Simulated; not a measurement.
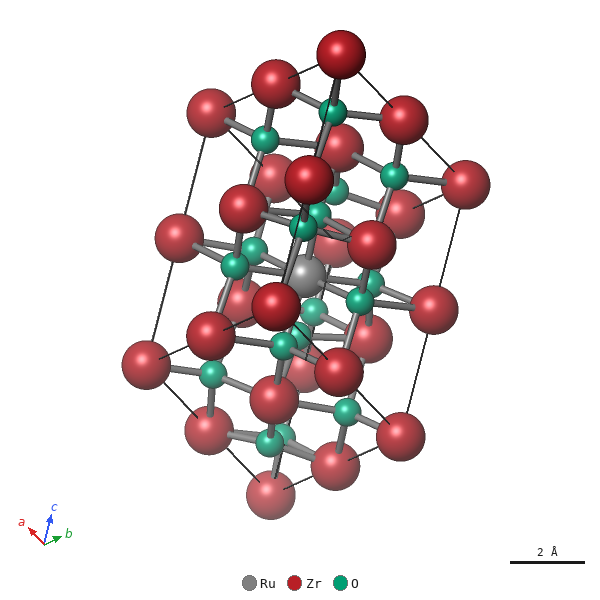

Crystal structure, ball-and-stick style, seen from a general direction. The wireframe shows the supercell. The host is ZrO$_{2}$, in a cell of 24 sites, and the cell carries a charge of -1.

**Spot the defect.**

Ruthenium on a zirconium site (a substitutional impurity). It is bonded to six O at about 2.0 to 2.2 Å. Some metal-metal contacts may not be counted.

All computed values are from DFT PBE, scalar-relativistic, plane waves, PAW. Settings: a cutoff energy of 420 eV, k-point mesh 2×2×2, Gaussian smearing of 0.01 eV, collinear spins.

**Is there a net spin in the supercell?**

Yes, a net moment of 1.0 μB per cell in this solution.

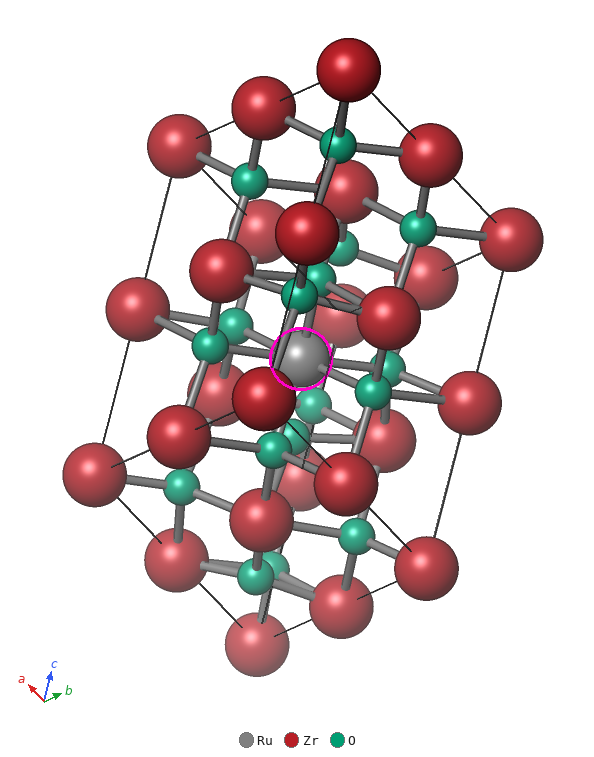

The same cell with a ring at the defect's site.

The atoms were relaxed in the host's cell with the program, DFT PBE, scalar-relativistic, plane waves, PAW.

Run time: the PBE relaxation behind this (24 atoms in its input) took 32 s on 4 threads of Intel Xeon Platinum 8488C (Sapphire Rapids), with a peak memory of 1.3 GiB. The machine was shared with other jobs. The program was a development build.
